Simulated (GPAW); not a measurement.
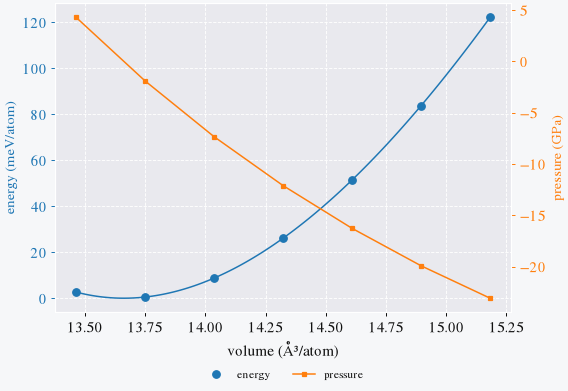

Method: PAW DFT in plane waves, on a grid or in atomic orbitals, collinear spins; energies at scaled volumes of the given cell, shape and fractions fixed, counted from the fit's minimum, third-order Birch-Murnaghan fit (GPAW 26.7.0). Level: LDA, collinear spin.

- k mesh: 6×6×6
- occupations: Fermi–Dirac
- smearing width: 0.05 eV
- potentials: GPAW PAW data sets (gpaw data 1.2.1)
- wave cutoff: 600 eV
- program settings: basis pw

Cell as given: a = 3.855 Å, b = 3.855 Å, c = 3.855 Å, α = 90.00°, β = 90.00°, γ = 90.00°; 4 atoms.

Energy and pressure against volume for NiPt₃, space group Pm-3m (No. 221).

A third-order Birch–Murnaghan fit gives V0 = 13.66 Å³/atom, B0 = 289 GPa and B′ = 5.3. The energy is 3 meV/atom at volume 13.46 Å³/atom and 122 meV/atom at 15.18 Å³/atom; the lowest computed point is at volume 13.75 Å³/atom (1 meV/atom), and no other minimum shows. The pressure falls from 4.30 GPa at volume 13.46 Å³/atom to −23.09 GPa at 15.18 Å³/atom, and changes sign near 13.66 Å³/atom.

Limits of the calculation: nickel data set pressure off other codes; spin-orbit coupling left out, heavy elements.

The LDA equation of state behind this (4 atoms in its input) took 5.7 min of wall time on one thread of AMD EPYC 9R45 (Zen 5). The host was shared, so the time is rough.
